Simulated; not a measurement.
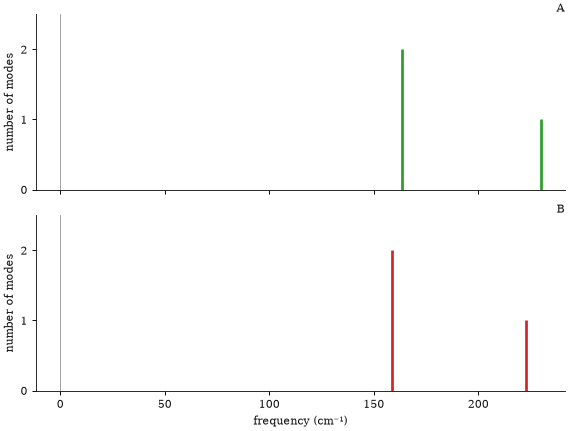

The figure compares two calculations of the zone-centre optical phonon frequencies (the three acoustic modes are left out). The first is for NbRh, space group P4/mmm (No. 123).

Starting cell:
```
Nb Rh
1.0
     2.82122    0.00000    0.00000
     0.00000    2.82122    0.00000
     0.00000    0.00000    3.82524
Nb Rh
1 1
Direct
  0.00000 0.00000 0.00000
  0.50000 0.50000 0.50000
```

Method: harmonic phonon frequencies at the zone centre with atoms at rest in the given cell, without the long-range term of polar modes, the three translations left out, imaginary frequencies are negative; plane waves with PAW datasets, Γ-centred k mesh. Level: PBEsol, no spin polarisation.

wave cutoff 420 eV; k mesh 14×14×12; occupations Fermi–Dirac; smearing width 0.15 eV; pressure 2 GPa; phonon method linear response.

In the second, the cell is compressed by 1.2 % in volume, to 15.04 Å³/atom, with its shape relaxed.

**Which of A and B is the second calculation, and what did the change do?**

A. The highest mode rises from 222.7 to 229.8 cm⁻¹ (+3.2 %) and the lowest optical mode rises from 158.7 to 163.6 cm⁻¹ (+3.1 %). The shift of the highest mode amounts to a Grüneisen parameter of 2.61.

For both, limits of the calculation: metal sensitive to the k mesh.

Of two timed runs behind this (PBEsol phonon), the shorter needed 1.7 min of wall time and the longer 1.9 min, on one thread of Arm Neoverse V1. Launch command: `dft run input.yaml --threads 1 --pin off --max-ram 3072MiB --backend cpu --events-out ev --progress --plain --runs-dir out`. The hosts were shared, so the times are rough. The program was a development build.
